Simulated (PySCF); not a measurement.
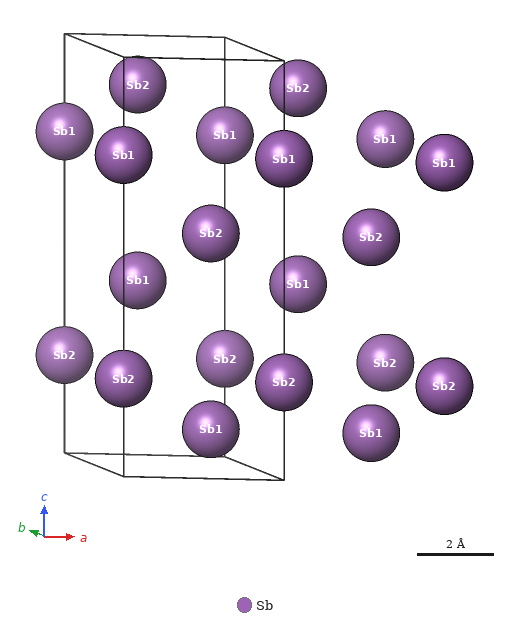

Figure 1. The structure as given in the input (spheres-only view of the cell 3 times as large as that of the calculation, set on its symmetry axes, repeated 2 × 1 × 1, seen slightly off an axis; atoms are numbered from 1 in the order of the input). An atom can appear more than once, as a periodic image.

**Sb: band-structure run**

The run: band-structure run of Sb (R-3m, 2 atoms in the cell). Method and program: Kohn-Sham DFT of a periodic cell in Gaussian orbitals, BLYP, SZV-MOLOPT-SR/GTH-BLYP, no spin polarisation (PySCF 2.14.0).

The structure derives from an entry of the Crystallography Open Database.

Input
```python
import json
import numpy as np
from pyscf.pbc import gto, scf, dft, df

cell = gto.Cell()
cell.basis = 'SZV-MOLOPT-SR-GTH-q5'
cell.pseudo = 'GTH-BLYP-q5'
cell.fromfile('Sb.xyz')
cell.ke_cutoff = 50  # hartree
cell.exp_to_discard = 0.02
cell.precision = 1e-08
cell.space_group_symmetry = True
cell.symmorphic = False
cell.max_memory = 5040  # MB
cell.verbose = 4
cell.build()

res = {}
kpts = cell.make_kpts([4, 4, 4], space_group_symmetry=True, time_reversal_symmetry=True)
cell.space_group_symmetry = False  # the mesh holds the operations; no search on the supercells of the integral code
mf = dft.KRKS(cell, kpts, xc='blyp')
mf = mf.multigrid_numint()
mf = mf.smearing(sigma=0.00183747, method='fermi')  # hartree
mf.conv_tol = 1e-07
mf.max_cycle = 60

mf.kernel()
res.update(converged=bool(mf.converged), e_tot=mf.e_tot, nelec=cell.nelectron, nao=cell.nao, mesh=list(map(int, cell.mesh)), a=cell.lattice_vectors().tolist(), coords=cell.atom_coords().tolist(),
           mo_energy=[np.real(x).tolist() for x in mf.mo_energy], mo_occ=[np.real(x).tolist() for x in mf.mo_occ])
res.update(e_free=mf.e_free, e_zero=mf.e_zero)
res.update(kpts=kpts.kpts_scaled_ibz.tolist(), weights=kpts.weights_ibz.tolist())
res['parts'] = {k: float(np.real(v)) for k, v in mf.scf_summary.items() if np.isscalar(v)}
json.dump(res, open('results.json', 'w'))
if not mf.converged:
    raise SystemExit('SCF not converged')

print('levels (eV)')
for i, kp in enumerate(res['kpts'][:40]):
    print('k %7.4f %7.4f %7.4f  ' % tuple(kp), ' '.join('%.3f' % (x * 27.211386) for x in res['mo_energy'][i][:10]))

mf = mf.to_khf()  # unfold to the whole mesh
kpts = mf.kpts
# Mulliken populations
dm, s = np.asarray(mf.make_rdm1()), np.asarray(mf.get_ovlp())
sites = cell.aoslice_by_atom()[:, 2:]
tot = np.einsum('kij,kji->i', dm, s).real / len(kpts)
res['mulliken'] = [cell.atom_charge(i) - tot[a0:a1].sum() for i, (a0, a1) in enumerate(sites)]
print('Mulliken charges', np.round(res['mulliken'], 5))

scaled = np.array([[0.0, 0.0, 0.0], [0.1, 0.0, 0.0], [0.2, 0.0, 0.0], [0.3, 0.0, 0.0], [0.4, 0.0, 0.0], [0.5, 0.0, 0.0], [0.5, 0.059922, -0.059922], [0.5, 0.119844, -0.119844], [0.5, 0.179766, -0.179766], [0.5, 0.239687, -0.239687], [0.760313, 0.5, 0.239687], [0.695234, 0.5, 0.304766], [0.630156, 0.5, 0.369844], [0.565078, 0.5, 0.434922], [0.5, 0.5, 0.5], [0.4, 0.4, 0.4], [0.3, 0.3, 0.3], [0.2, 0.2, 0.2], [0.1, 0.1, 0.1], [0.0, 0.0, 0.0], [0.061641, 0.0, -0.061641], [0.123281, 0.0, -0.123281], [0.184922, 0.0, -0.184922], [0.246562, 0.0, -0.246562], [0.308203, 0.0, -0.308203], [0.369844, 0.0, -0.369844], [0.630156, 0.369844, 0.0], [0.565078, 0.434922, 0.0], [0.5, 0.5, 0.0], [0.565078, 0.565078, 0.119844], [0.630156, 0.630156, 0.239687], [0.597617, 0.597617, 0.304766], [0.565078, 0.565078, 0.369844], [0.532539, 0.532539, 0.434922], [0.5, 0.5, 0.5], [0.5, 0.0, 0.0], [0.565078, 0.092461, 0.092461], [0.630156, 0.184922, 0.184922], [0.695234, 0.277383, 0.277383], [0.760313, 0.369844, 0.369844]])  # GLB1,BZGX,QFP1Z,LP
e_kn = mf.get_bands(cell.get_abs_kpts(scaled))[0]
res.update(band_k=np.asarray(scaled).tolist(), bands=np.asarray(e_kn).real.tolist())
for kp, e in zip(scaled, np.asarray(e_kn).real):
    print('k %7.4f %7.4f %7.4f  ' % tuple(kp), ' '.join('%8.3f' % (x * 27.211386) for x in e[:11]))
res['done'] = True
json.dump(res, open('results.json', 'w'))
```

File Sb.xyz
```
2
Lattice="2.1542000000 1.2437279499 3.7580000000 -2.1542000000 1.2437279499 3.7580000000 0.0000000000 -2.4874558998 3.7580000000" Properties=species:S:1:pos:R:3 pbc="T T T"
Sb     0.0000000000      0.0000000000      8.6416337400
Sb     0.0000000000      0.0000000000      2.6323662600
```

Machine: 4 threads of Arm Neoverse V1, 24 GiB of memory available, shared host.

Command:
```bash
OMP_NUM_THREADS=4 python -u run.py > log
```

Log
```
Discarded 0 diffused primitive functions, 0 contracted functions
time reversal: False
k-points in IBZ                         weights
  0:  0.000000,  0.000000,  0.000000    1/64
  1:  0.500000,  0.000000,  0.000000    3/64
  2:  0.500000,  0.500000,  0.000000    3/64
  3:  0.500000,  0.500000,  0.500000    1/64
  4:  0.750000,  0.000000,  0.000000    6/64
  5:  0.750000,  0.250000,  0.000000    6/64
  6:  0.750000,  0.500000,  0.000000    12/64
  7:  0.750000,  0.500000,  0.250000    6/64
  8:  0.750000,  0.500000,  0.500000    6/64
  9:  0.750000,  0.750000,  0.000000    6/64
 10:  0.750000,  0.750000,  0.250000    6/64
 11:  0.750000,  0.750000,  0.500000    6/64
 12:  0.750000,  0.750000,  0.750000    2/64

******** <class 'pyscf.pbc.scf.smearing.SmearingKsymAdaptedKRKS'> ********
method = SmearingKsymAdaptedKRKS
initial guess = minao
damping factor = 0
level_shift factor = 0
DIIS = <class 'pyscf.scf.diis.CDIIS'>
diis_start_cycle = 1
diis_space = 8
diis_damp = 0
SCF conv_tol = 1e-07
SCF conv_tol_grad = None
SCF max_cycles = 60
direct_scf = True
direct_scf_tol = 1e-13

******** PBC SCF flags ********
N kpts (BZ) = 64
N kpts (IBZ) = 13
Exchange divergence treatment (exxdiv) = ewald
    madelung (= occupied orbital energy shift) = 0.09731747763223844
    Total energy shift due to Ewald probe charge = -1/2 * Nelec*madelung = -0.486587388161
DF object = <pyscf.pbc.df.fft.FFTDF object>
XC functionals = blyp
small_rho_cutoff = 0
Uniform grid, mesh = [29 29 29]
Set gradient conv threshold to 0.000316228
nelec by numeric integration = 10.000000000000009
init E= -10.8166475851443
    sigma = 0.00183747  Optimized mu = 0.301664658897  entropy = 0.0487271807144
nelec by numeric integration = 10.00000000000207
    Total E(T) = -10.9074998767225  Free energy = -10.9075894114552  E0 = -10.9075446440888
cycle= 1 E= -10.9074998767225  delta_E= -0.0909  |g|= 0.0625  |ddm|= 9.16
    sigma = 0.00183747  Optimized mu = 0.295890952872  entropy = 0.00944272613203
nelec by numeric integration = 10.000000000002128
    Total E(T) = -10.9081277448226  Free energy = -10.9081450955486  E0 = -10.9081364201856
cycle= 2 E= -10.9081277448226  delta_E= -0.000628  |g|= 0.0224  |ddm|= 1.51
    sigma = 0.00183747  Optimized mu = 0.296754404092  entropy = 0.0127614179442
nelec by numeric integration = 10.000000000002116
    Total E(T) = -10.9082028434432  Free energy = -10.9082262921658  E0 = -10.9082145678045
cycle= 3 E= -10.9082028434432  delta_E= -7.51e-05  |g|= 0.000229  |ddm|= 0.232
    sigma = 0.00183747  Optimized mu = 0.296776854334  entropy = 0.0128419490555
nelec by numeric integration = 10.00000000000212
    Total E(T) = -10.9082027043662  Free energy = -10.9082263010624  E0 = -10.9082145027143
cycle= 4 E= -10.9082027043662  delta_E= 1.39e-07  |g|= 8.68e-07  |ddm|= 0.00279
    sigma = 0.00183747  Optimized mu = 0.296776809262  entropy = 0.0128414949188
nelec by numeric integration = 10.000000000002112
    Total E(T) = -10.908202705201  Free energy = -10.9082263010627  E0 = -10.9082145031319
cycle= 5 E= -10.908202705201  delta_E= -8.35e-10  |g|= 1.07e-08  |ddm|= 1.39e-05
    sigma = 0.00183747  Optimized mu = 0.296776810439  entropy = 0.0128415054826
```

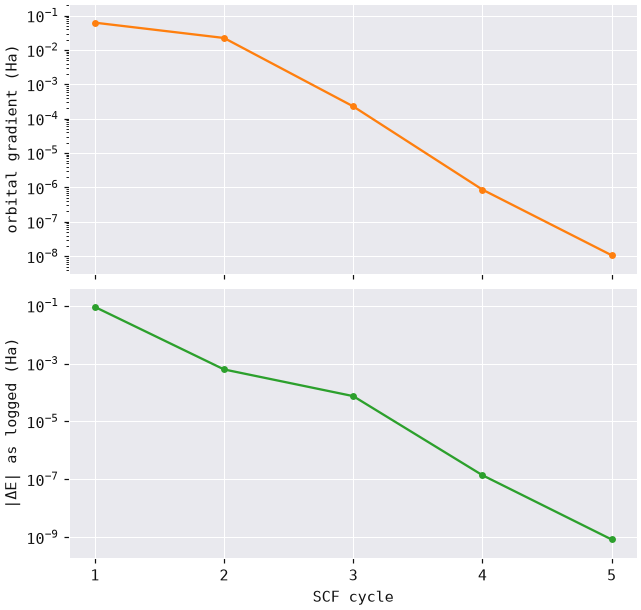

Figure 2. Convergence of the self-consistent field: orbital gradient and size of the energy change against the SCF cycle. The residual falls at every step.

```
nelec by numeric integration = 10.000000000002114
    Total E(T) = -10.9082027051816  Free energy = -10.9082263010627  E0 = -10.9082145031222
Extra cycle  E= -10.9082027051816  delta_E= 1.94e-11  |g|= 3.29e-09  |ddm|= 2.68e-07
converged SCF energy = -10.9082027051816
levels (eV)
k  0.0000  0.0000  0.0000   -5.094 2.873 5.660 5.787 5.787 10.587 10.795 10.795
k  0.5000  0.0000  0.0000   -2.794 -2.017 5.756 5.971 7.744 8.425 8.833 9.066
k  0.5000  0.5000  0.0000   -2.702 -0.366 2.273 3.914 3.950 12.367 12.780 14.595
k  0.5000  0.5000  0.5000   -3.647 -1.267 6.477 6.477 7.915 8.271 8.271 9.589
k  0.7500  0.0000  0.0000   -4.423 0.615 5.745 5.769 6.874 9.700 9.787 9.880
k  0.7500  0.2500  0.0000   -3.305 -0.852 3.449 6.078 6.399 9.059 9.615 12.543
k  0.7500  0.5000  0.0000   -2.891 -1.069 3.250 4.708 5.300 10.952 11.186 12.470
k  0.7500  0.5000  0.2500   -2.304 -1.284 2.710 2.758 7.182 8.887 13.555 13.576
k  0.7500  0.5000  0.5000   -3.295 -0.666 3.213 4.727 5.770 10.971 11.156 12.588
k  0.7500  0.7500  0.0000   -4.253 0.929 4.318 4.728 6.048 10.188 11.500 11.746
k  0.7500  0.7500  0.2500   -2.843 -1.196 3.502 4.579 5.380 11.016 11.017 12.394
k  0.7500  0.7500  0.5000   -3.614 -0.519 3.374 5.844 7.372 9.019 9.463 12.591
k  0.7500  0.7500  0.7500   -4.567 0.643 6.016 6.016 7.149 9.593 9.593 10.032
Mulliken charges [-0. -0.]
nelec by numeric integration = 10.000000000002114
k  0.0000  0.0000  0.0000     -5.094    2.873    5.660    5.787    5.787   10.587   10.795   10.795
k  0.1000  0.0000  0.0000     -4.986    2.356    5.693    5.776    6.074   10.442   10.594   10.596
k  0.2000  0.0000  0.0000     -4.663    1.243    5.733    5.753    6.619    9.999   10.091   10.139
k  0.3000  0.0000  0.0000     -4.133   -0.018    5.741    5.815    7.104    9.384    9.488    9.624
k  0.4000  0.0000  0.0000     -3.419   -1.222    5.749    5.919    7.503    8.772    9.013    9.217
k  0.5000  0.0000  0.0000     -2.794   -2.017    5.756    5.971    7.744    8.425    8.833    9.066
k  0.5000  0.0599 -0.0599     -2.688   -1.980    4.762    6.126    6.489    8.995    9.583   10.207
k  0.5000  0.1198 -0.1198     -2.379   -1.915    3.493    4.965    6.382    9.026   11.425   11.775
k  0.5000  0.1798 -0.1798     -1.954   -1.904    2.718    3.697    6.740    9.013   12.893   12.985
k  0.5000  0.2397 -0.2397     -2.233   -1.367    2.651    2.845    7.121    8.914   13.544   13.554
k  0.7603  0.5000  0.2397     -2.233   -1.367    2.651    2.845    7.121    8.914   13.544   13.554
k  0.6952  0.5000  0.3048     -2.729   -0.993    2.689    3.304    7.462    8.703   13.150   13.269
k  0.6302  0.5000  0.3698     -3.209   -1.021    3.524    4.456    7.685    8.445   11.719   12.183
k  0.5651  0.5000  0.4349     -3.534   -1.191    5.058    5.782    7.898    8.232    9.670   10.677
k  0.5000  0.5000  0.5000     -3.647   -1.267    6.477    6.477    7.915    8.271    8.271    9.589
k  0.4000  0.4000  0.4000     -3.895   -0.853    6.348    6.348    7.794    8.556    8.556    9.667
k  0.3000  0.3000  0.3000     -4.353    0.085    6.118    6.118    7.425    9.214    9.214    9.885
k  0.2000  0.2000  0.2000     -4.751    1.223    5.932    5.932    6.820    9.965    9.965   10.190
k  0.1000  0.1000  0.1000     -5.007    2.320    5.823    5.823    6.085   10.471   10.564   10.564
k  0.0000  0.0000  0.0000     -5.094    2.873    5.660    5.787    5.787   10.587   10.795   10.795
k  0.0616  0.0000 -0.0616     -4.982    2.364    5.555    5.835    6.122   10.351   10.426   10.867
k  0.1233  0.0000 -0.1233     -4.647    1.313    5.035    6.193    6.673    9.583    9.662   11.221
k  0.1849  0.0000 -0.1849     -4.098    0.197    4.290    6.599    6.793    8.845    9.185   11.791
k  0.2466  0.0000 -0.2466     -3.352   -0.801    3.492    6.127    6.430    9.017    9.574   12.501
k  0.3082  0.0000 -0.3082     -2.452   -1.610    2.796    5.262    5.740   10.017   10.450   13.252
k  0.3698  0.0000 -0.3698     -2.200   -1.499    2.328    4.563    4.990   11.161   11.468   13.923
k  0.6302  0.3698  0.0000     -2.200   -1.499    2.328    4.563    4.990   11.161   11.468   13.923
k  0.5651  0.4349  0.0000     -2.577   -0.677    2.188    4.104    4.278   12.054   12.397   14.418
k  0.5000  0.5000  0.0000     -2.702   -0.366    2.273    3.914    3.950   12.367   12.780   14.595
k  0.5651  0.5651  0.1198     -2.657   -0.583    2.203    4.034    4.362   12.132   12.394   14.441
k  0.6302  0.6302  0.2397     -2.608   -1.030    2.295    4.393    5.208   11.411   11.497   14.008
k  0.5976  0.5976  0.3048     -2.946   -0.964    2.629    4.773    5.860   10.683   11.029   13.437
k  0.5651  0.5651  0.3698     -3.315   -1.066    3.725    5.347    6.656    9.762   10.244   12.084
k  0.5325  0.5325  0.4349     -3.562   -1.209    5.254    6.040    7.561    8.806    9.074   10.504
k  0.5000  0.5000  0.5000     -3.647   -1.267    6.477    6.477    7.915    8.271    8.271    9.589
k  0.5000  0.0000  0.0000     -2.794   -2.017    5.756    5.971    7.744    8.425    8.833    9.066
k  0.5651  0.0925  0.0925     -2.759   -1.948    5.182    5.550    7.130    9.130    9.143    9.985
k  0.6302  0.1849  0.1849     -2.669   -1.748    3.923    5.121    6.375    9.858   10.048   11.641
k  0.6952  0.2774  0.2774     -2.583   -1.433    2.886    4.702    5.725   10.676   10.871   13.131
k  0.7603  0.3698  0.3698     -2.608   -1.030    2.295    4.393    5.208   11.411   11.497   14.008
```

Results in brief

```tsv
quantity	value
outcome	converged
space group (tolerance 0.01 Å)	R-3m (166)
electrons treated	10
free energy	−296.8280 eV
total energy	−296.8273 eV
Fermi energy	8.076 eV
gap on the k-point mesh	0.36 eV
gap on the band path	0.32 eV
wall time	7.3 s (CPU time 20 s)
peak memory	0.32 GiB
```

The settings depart from the standard set-up of this series, which can bear on the numbers. The mesh needn't hold the band edges, so the true gap of this method can differ.
